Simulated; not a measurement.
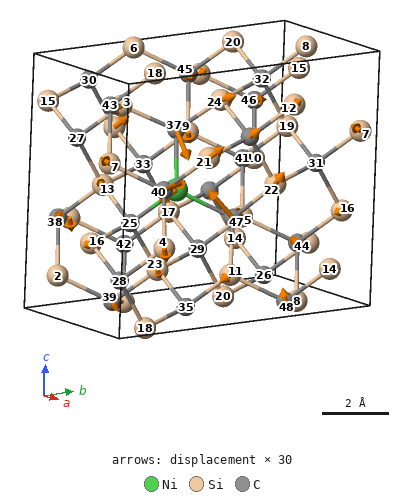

This is a relaxation of a defect cell of composition Si23NiC24 (cell charge +1). The starting structure is drawn; orange arrows show the displacements, 30 times their true length.

A ball-and-stick model of the cell of the calculation, seen slightly off an axis.

Case: Ni on a Si site (b), charge +1, atoms relaxed at the host's cell.

The calculation used DFT PBE, scalar-relativistic, plane waves, PAW. Set-up: plane-wave cutoff 420 eV; k-point mesh 2 × 2 × 2; occupations gaussian; smearing width 0.01 eV; mesh shifted by (0.5, 0.5, 0.5); collinear spin; atoms relaxed in a fixed cell; force threshold 0.025 eV/Å; at most 45 steps.

### Atoms of which element are displaced furthest, and by how much?

Carbon: up to 0.042 Å, against 0.025 Å for nickel.

### Describe the change and its energy.

Over 4 geometry steps the energy falls by 76.2 meV per cell of the calculation. Largest force component: 0.55 eV/Å at the start, 0.017 eV/Å at the end. The largest moves, 0.042 Å, are those of C atoms. Largest moves by element: C 0.042 Å, Ni 0.025 Å, Si 0.020 Å. The cell stays as it was. Near-neighbour distances that change, for instance: C–Si 1.869 → 1.900 Å, C–Ni 1.962 → 1.933 Å, C–Ni 1.970 → 1.949 Å, C–Si 1.893 → 1.906 Å. Among the angles between lasting bonds that change: Ni–C–Si 106.4° → 108.7°. The run took roughly 3 core-minutes on a shared host.

Limits of the set-up: the periodic images lie only 8.0 Å apart, so the values are limited by the cell's size; the cell is charged, on a uniform background, and energies carry no finite-size correction.
